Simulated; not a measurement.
## Ti18O35: single-point calculation (part 2 of 2)

The same run, continued: Ti18O35 (defect cell, 53 atoms in the cell); DFT PBE, scalar-relativistic, plane waves, PAW, spin-polarised; cutoff 420 eV, 2×1×2 k-mesh, Gaussian smearing of 0.05 eV, collinear spins. The structure derives from a Materials Project entry.

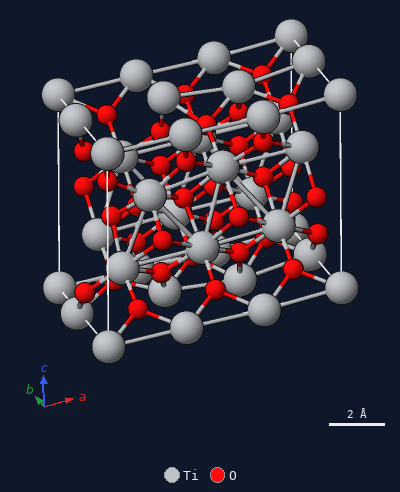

Figure 1. The structure as given in the input (ball-and-stick view of the cell of the calculation, seen slightly off an axis). An atom can appear more than once, as a periodic image.

Output, continued
```
  k-point 0 ↑: bands = ["-48.6050", "-48.5870", "-48.5803", "-48.5453", "-48.5257", "-48.5256", "-48.5180", "-48.5039", "-48.5022", "-48.5016", "-48.4912", "-48.4781", "-48.4583", "-48.4571", "-48.3795", "-48.3652", "-48.2981", "-48.2339", "-25.0645", "-25.0546", "-25.0476", "-25.0438", "-25.0402", "-25.0367", "-25.0263", "-25.0205", "-24.9979", "-24.9770", "-24.9662", "-24.9455", "-24.9328", "-24.9124", "-24.8763", "-24.8557", "-24.8525", "-24.8363", "-24.8283", "-24.8239", "-24.8207", "-24.8098",
      "-24.7913", "-24.7794", "-24.7745", "-24.7620", "-24.7482", "-24.7455", "-24.7375", "-24.7319", "-24.7270", "-24.7225", "-24.7177", "-24.7081", "-24.6975", "-24.6944", "-24.6904", "-24.6853", "-24.6790", "-24.6688", "-24.6603", "-24.6542", "-24.6441", "-24.6407", "-24.6350", "-24.6320", "-24.6106", "-24.6095", "-24.6059", "-24.5746", "-24.5430", "-24.5413", "-24.4232", "-24.4203", "-9.9964", "-9.5778", "-9.3889", "-9.1757", "-9.1449", "-9.0870", "-9.0624", "-9.0244",
      "-8.9967", "-8.9591", "-8.9200", "-8.9033", "-8.8681", "-8.8294", "-8.7678", "-8.7518", "-8.7258", "-8.7063", "-8.6327", "-8.6072", "-8.5752", "-8.5556", "-8.5254", "-8.5234", "-8.5033", "-8.4970", "-8.4727", "-8.4582", "-8.4314", "-8.4132", "-8.3997", "-8.3930", "-8.3756", "-8.3017", "-8.1461", "2.7884", "2.9873", "3.0152", "3.1456", "3.3442", "3.3531", "3.4082", "3.4498", "3.5038", "3.5138", "3.5394", "3.5594", "3.5758",
      "3.6188", "3.6289", "3.6411", "3.6966", "3.7438", "3.7705", "3.7795", "3.8077", "3.8239", "3.8515", "3.8920", "3.9184", "3.9390", "3.9980", "4.0622", "4.0949", "4.1360", "4.1920", "4.2076", "4.2486", "4.3466", "4.3824", "4.4245", "4.4693", "4.4919", "4.5309", "4.5447", "4.5962", "4.6300", "4.6463", "4.6884", "4.7814", "4.8314", "4.8667", "4.9394", "4.9686", "4.9719", "5.0181", "5.0293", "5.0665",
      "5.1162", "5.1469", "5.3291", "5.3565", "5.4429", "5.5122", "5.5460", "5.5511", "5.6635", "5.7094", "5.7661", "5.8142", "5.8616", "5.9253", "5.9505", "5.9847", "6.0148", "6.0335", "6.1060", "6.1191", "6.1817", "6.1921", "6.2345", "6.2376", "6.2862", "6.3275", "6.3587", "6.4006", "6.4774", "6.5529", "6.5931", "6.6151", "6.6586", "6.6966", "6.7400", "6.7762", "6.7933", "6.8453", "6.8735", "6.8995",
      "6.9588", "7.0017", "7.0338", "7.0612", "7.1045", "7.1708", "7.1738", "7.2376", "7.2992", "7.3526", "7.4357", "7.7083", "10.1221", "10.3198", "10.4924", "10.4968", "10.5254", "10.6203", "10.6312", "10.6546", "10.6751", "10.6817", "10.7338", "10.7534", "10.7936", "10.7998", "10.8570", "10.9575", "11.0089", "11.0287", "11.0650", "11.1502"]
  k-point 1 ↑: bands = ["-48.6050", "-48.5870", "-48.5801", "-48.5452", "-48.5261", "-48.5256", "-48.5178", "-48.5041", "-48.5026", "-48.5012", "-48.4911", "-48.4780", "-48.4584", "-48.4569", "-48.3795", "-48.3652", "-48.2981", "-48.2339", "-25.0648", "-25.0526", "-25.0466", "-25.0434", "-25.0388", "-25.0350", "-25.0251", "-25.0183", "-24.9950", "-24.9792", "-24.9658", "-24.9464", "-24.9359", "-24.9124", "-24.8786", "-24.8542", "-24.8510", "-24.8368", "-24.8258", "-24.8253", "-24.8228", "-24.8149",
      "-24.7891", "-24.7822", "-24.7781", "-24.7643", "-24.7503", "-24.7449", "-24.7396", "-24.7301", "-24.7260", "-24.7199", "-24.7174", "-24.7093", "-24.6956", "-24.6948", "-24.6887", "-24.6876", "-24.6779", "-24.6713", "-24.6565", "-24.6539", "-24.6442", "-24.6411", "-24.6348", "-24.6306", "-24.6104", "-24.6095", "-24.6066", "-24.5743", "-24.5430", "-24.5414", "-24.4233", "-24.4203", "-9.6801", "-9.6398", "-9.5741", "-9.3648", "-9.1559", "-9.1121", "-9.0575", "-9.0405",
      "-8.9797", "-8.9560", "-8.9491", "-8.9128", "-8.8685", "-8.8192", "-8.7975", "-8.7937", "-8.7080", "-8.6850", "-8.6045", "-8.5955", "-8.5757", "-8.5429", "-8.5343", "-8.5143", "-8.4936", "-8.4683", "-8.4669", "-8.4495", "-8.4211", "-8.4102", "-8.3888", "-8.3711", "-8.3393", "-8.2358", "-8.1862", "2.6424", "2.9915", "3.1737", "3.2460", "3.2638", "3.3390", "3.3655", "3.4048", "3.4870", "3.4934", "3.5273", "3.5719", "3.6072",
      "3.6221", "3.6867", "3.6893", "3.7331", "3.7491", "3.7788", "3.8092", "3.8275", "3.8690", "3.9009", "3.9271", "3.9587", "3.9702", "4.0163", "4.0260", "4.0834", "4.1142", "4.1572", "4.1715", "4.1867", "4.2316", "4.2861", "4.4303", "4.4375", "4.4899", "4.5156", "4.5392", "4.5820", "4.6250", "4.6636", "4.7209", "4.7474", "4.7617", "4.8211", "4.8830", "4.9106", "4.9670", "5.0076", "5.0595", "5.1230",
      "5.2583", "5.2913", "5.3220", "5.3661", "5.4098", "5.4648", "5.5011", "5.5548", "5.6992", "5.7557", "5.7916", "5.8030", "5.8550", "5.8974", "5.9248", "5.9628", "6.0112", "6.0289", "6.1261", "6.1749", "6.1892", "6.2305", "6.2650", "6.2759", "6.3047", "6.3248", "6.3486", "6.3913", "6.4620", "6.4829", "6.5260", "6.6036", "6.6833", "6.7130", "6.7287", "6.8138", "6.8464", "6.8480", "6.9001", "6.9288",
      "6.9726", "6.9778", "7.0110", "7.0382", "7.0957", "7.1243", "7.1888", "7.2131", "7.2846", "7.4104", "7.5036", "7.6498", "10.1404", "10.2944", "10.4455", "10.4752", "10.4974", "10.5347", "10.5791", "10.6151", "10.6697", "10.6809", "10.7242", "10.7430", "10.7590", "10.8229", "10.8620", "10.9136", "10.9922", "11.0364", "11.1009", "11.1126"]
  k-point 2 ↑: bands = ["-48.6042", "-48.5879", "-48.5773", "-48.5501", "-48.5273", "-48.5232", "-48.5158", "-48.5069", "-48.5011", "-48.4988", "-48.4908", "-48.4850", "-48.4564", "-48.4547", "-48.3776", "-48.3673", "-48.2981", "-48.2338", "-25.1466", "-25.1361", "-25.1307", "-25.0866", "-25.0447", "-25.0296", "-25.0113", "-24.9946", "-24.9901", "-24.9705", "-24.8771", "-24.8656", "-24.8539", "-24.8523", "-24.8410", "-24.8371", "-24.8309", "-24.8243", "-24.8125", "-24.8039", "-24.7936", "-24.7867",
      "-24.7834", "-24.7714", "-24.7637", "-24.7623", "-24.7558", "-24.7482", "-24.7432", "-24.7384", "-24.7358", "-24.7281", "-24.7191", "-24.7162", "-24.7132", "-24.7100", "-24.7025", "-24.6957", "-24.6892", "-24.6826", "-24.6790", "-24.6596", "-24.6578", "-24.6538", "-24.6484", "-24.6422", "-24.6281", "-24.6143", "-24.6049", "-24.5770", "-24.5654", "-24.5415", "-24.4551", "-24.4208", "-9.7496", "-9.7048", "-9.3718", "-9.3613", "-9.2139", "-9.1756", "-9.0577", "-8.9649",
      "-8.9531", "-8.9470", "-8.8980", "-8.8942", "-8.8682", "-8.8154", "-8.7928", "-8.7743", "-8.7626", "-8.7459", "-8.6909", "-8.6109", "-8.5798", "-8.5465", "-8.5347", "-8.5116", "-8.4989", "-8.4569", "-8.4430", "-8.4270", "-8.4230", "-8.4165", "-8.3932", "-8.3397", "-8.2719", "-8.2593", "-8.2334", "3.0475", "3.0598", "3.1179", "3.1391", "3.1533", "3.2487", "3.2877", "3.3042", "3.3147", "3.3758", "3.4048", "3.4607", "3.4936",
      "3.5771", "3.6398", "3.6522", "3.6573", "3.7232", "3.7919", "3.8334", "3.8537", "3.8866", "3.9071", "3.9244", "3.9363", "3.9569", "4.0098", "4.0310", "4.0776", "4.1210", "4.1505", "4.1851", "4.2303", "4.2497", "4.2806", "4.2983", "4.3711", "4.3923", "4.5026", "4.5353", "4.6240", "4.7070", "4.7702", "4.8515", "4.9183", "4.9394", "5.0027", "5.0247", "5.0789", "5.1817", "5.2236", "5.2612", "5.2937",
      "5.3794", "5.4658", "5.5110", "5.5306", "5.5456", "5.5964", "5.6305", "5.6900", "5.7212", "5.7485", "5.7508", "5.8183", "5.8331", "5.8708", "5.8916", "5.9130", "5.9387", "5.9722", "5.9824", "6.0033", "6.0334", "6.0549", "6.0676", "6.1519", "6.1630", "6.1782", "6.3010", "6.3308", "6.3431", "6.4157", "6.4516", "6.5335", "6.5846", "6.6088", "6.6964", "6.7378", "6.8016", "6.8369", "6.8748", "6.9072",
      "6.9105", "7.0036", "7.0168", "7.0512", "7.0571", "7.1073", "7.1539", "7.1878", "7.4077", "7.4329", "7.5543", "7.6045", "10.0342", "10.4664", "10.5245", "10.5574", "10.6001", "10.6372", "10.6590", "10.7070", "10.7557", "10.7730", "10.7876", "10.8287", "10.8490", "10.8695", "10.9029", "10.9249", "10.9617", "10.9820", "11.0316", "11.0434"]
  k-point 3 ↓: bands = ["-48.5728", "-48.5619", "-48.5565", "-48.5348", "-48.5179", "-48.5155", "-48.5031", "-48.5012", "-48.4994", "-48.4865", "-48.4851", "-48.4794", "-48.4531", "-48.4511", "-48.2904", "-48.2188", "-48.1995", "-47.8106", "-25.1352", "-25.1256", "-25.1222", "-25.0692", "-25.0458", "-24.9907", "-24.9749", "-24.9620", "-24.9551", "-24.8453", "-24.8435", "-24.8405", "-24.8334", "-24.8329", "-24.8269", "-24.8175", "-24.8021", "-24.7991", "-24.7865", "-24.7815", "-24.7756", "-24.7661",
      "-24.7584", "-24.7517", "-24.7499", "-24.7419", "-24.7388", "-24.7352", "-24.7297", "-24.7216", "-24.7194", "-24.7172", "-24.7065", "-24.7016", "-24.6974", "-24.6929", "-24.6803", "-24.6790", "-24.6736", "-24.6602", "-24.6509", "-24.6456", "-24.6391", "-24.6285", "-24.6249", "-24.5596", "-24.5439", "-24.5393", "-24.5321", "-24.4619", "-24.4259", "-24.4235", "-24.0205", "-23.8161", "-9.5465", "-9.5121", "-9.3847", "-9.3640", "-9.3503", "-9.3011", "-9.1764", "-9.1592",
      "-9.0573", "-8.9523", "-8.9165", "-8.9010", "-8.8727", "-8.8077", "-8.7918", "-8.7772", "-8.7675", "-8.7514", "-8.6887", "-8.5961", "-8.5428", "-8.5167", "-8.4835", "-8.4714", "-8.4647", "-8.4429", "-8.4340", "-8.4224", "-8.3943", "-8.3457", "-8.3263", "-8.3232", "-8.3064", "-8.2928", "-8.2324", "2.9849", "3.0153", "3.0919", "3.1508", "3.1844", "3.2660", "3.3008", "3.3664", "3.4131", "3.4582", "3.4764", "3.5211", "3.5559",
      "3.5879", "3.5949", "3.6590", "3.6895", "3.7127", "3.7434", "3.8281", "3.8321", "3.8497", "3.9244", "3.9309", "3.9397", "3.9680", "4.0036", "4.0460", "4.0926", "4.1138", "4.1560", "4.1910", "4.2335", "4.2415", "4.3013", "4.3372", "4.3767", "4.4051", "4.5091", "4.5856", "4.6353", "4.6636", "4.8074", "4.8236", "4.8726", "4.9434", "5.0299", "5.1078", "5.1508", "5.1876", "5.2121", "5.2370", "5.3178",
      "5.3477", "5.4215", "5.4783", "5.4920", "5.5465", "5.5734", "5.6099", "5.6252", "5.6530", "5.6922", "5.7415", "5.7951", "5.8308", "5.8526", "5.8832", "5.9452", "5.9700", "6.0071", "6.0358", "6.0824", "6.0930", "6.1413", "6.2025", "6.2056", "6.2544", "6.2743", "6.3156", "6.3416", "6.3684", "6.3846", "6.4861", "6.5494", "6.5590", "6.5789", "6.6352", "6.6519", "6.6840", "6.7067", "6.7984", "6.9003",
      "6.9107", "7.0011", "7.0465", "7.0928", "7.1666", "7.1883", "7.2284", "7.2861", "7.3568", "7.4143", "7.5240", "7.5590", "10.4248", "10.4852", "10.5070", "10.5460", "10.5725", "10.6319", "10.6714", "10.7050", "10.7476", "10.7655", "10.7931", "10.8409", "10.9100", "10.9488", "10.9778", "11.0026", "11.0338", "11.0566", "11.0798", "11.0916"]
--- Löwdin populations: 53 sites ---
  site symbol       q [e]    m [muB]
     0     Ti     10.7066     0.0103
     1     Ti     10.6742     0.0105
     2     Ti     10.6515     0.0311
     3     Ti     10.6665     0.0108
     4     Ti     10.6512     0.0307
     5     Ti     10.6672     0.0117
     6     Ti     10.6785     0.0068
     7     Ti     10.6677     0.0168
     8     Ti     10.6727     0.0049
     9     Ti     10.6681     0.0192
    10     Ti     10.6742     0.0054
    11     Ti     10.6671     0.0204
    12     Ti     10.6599    -0.0029
    13     Ti     10.7169     0.1888
    14     Ti     10.6561    -0.0033
    15     Ti     10.7177     0.1795
    16     Ti     10.6566     0.0034
    17     Ti     10.7367     0.4926
    18      O      6.6608     0.0001
    19      O      6.6431    -0.0042
    20      O      6.6516    -0.0002
    21      O      6.6383    -0.0044
    22      O      6.6508    -0.0002
    23      O      6.6282    -0.0004
    24      O      6.5979    -0.0009
    25      O      6.6250    -0.0004
    26      O      6.6000    -0.0004
    27      O      6.6242     0.0017
    28      O      6.5905    -0.0007
    29      O      6.6848    -0.0022
    30      O      6.6691     0.0009
    31      O      6.6587    -0.0071
    32      O      6.6516    -0.0010
    33      O      6.6710    -0.0026
    34      O      6.6707     0.0008
    35      O      6.6802    -0.0008
    36      O      6.6775    -0.0031
    37      O      6.6797    -0.0008
    38      O      6.6784    -0.0026
    39      O      6.6613     0.0036
    40      O      6.6634    -0.0074
    41      O      6.5616    -0.0004
    42      O      6.6143    -0.0003
    43      O      6.5991    -0.0003
    44      O      6.5969    -0.0006
    45      O      6.6092    -0.0002
    46      O      6.6189    -0.0005
    47      O      6.6408    -0.0001
    48      O      6.6934    -0.0038
    49      O      6.6421     0.0007
    50      O      6.5821    -0.0076
    51      O      6.6513     0.0007
    52      O      6.5787    -0.0080
  spilling = 0.003441 (of n_electrons = 426.000000)
--- Band densities, each state counted as filled ---
  window                                       electrons  max residual (eV)  cut levels
  e_range: [-0.25, 0.25]             5.750000 + 5.000000             2.4e-6           0
  e_range: [-1.2, 0]                 1.500000 + 0.500000             1.9e-6           0
  e_range: [0, 1.2]                34.500000 + 34.250000             2.8e-6           0
```

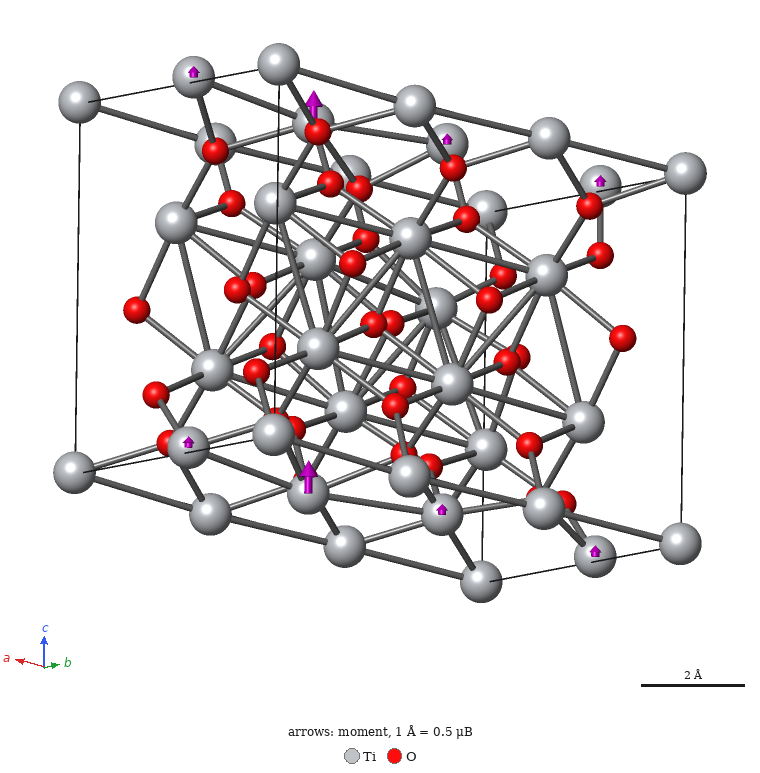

Figure 2. Magnetic moments of the sites as pink arrows (ball-and-stick view of the cell of the calculation, seen at an oblique angle); small moments hardly show. The run is collinear, so the axis drawn is arbitrary. Site moments: Ti18 (0.32 μB); Ti14, Ti16 (0.11 μB). They are counted near the atoms and needn't add up to the moment of the cell. Atoms are counted from 1 in the order of the input.

Key numbers

| quantity | value |
| --- | --- |
| outcome | converged |
| electrons treated | 426 |
| free energy | −64924.8267 eV |
| Fermi energy | 10.377 eV |
| gap on the k-point mesh | none (metallic) |
| net moment of the cell | 1.00 μB |
| integrated absolute moment | 1.18 μB |
| largest force (length of the vector) | 0.038 eV/Å |
| wall time | 1.8 min (CPU time 14 min) |
| peak memory | 8.6 GiB |

Notes

Notes on the run: no lower state was ruled out. The k-point mesh may be coarse for a cell of this size, so the results may not be converged.

Hardware: 8 threads of Arm Neoverse V2. The host was shared with other jobs. The program was a development build.
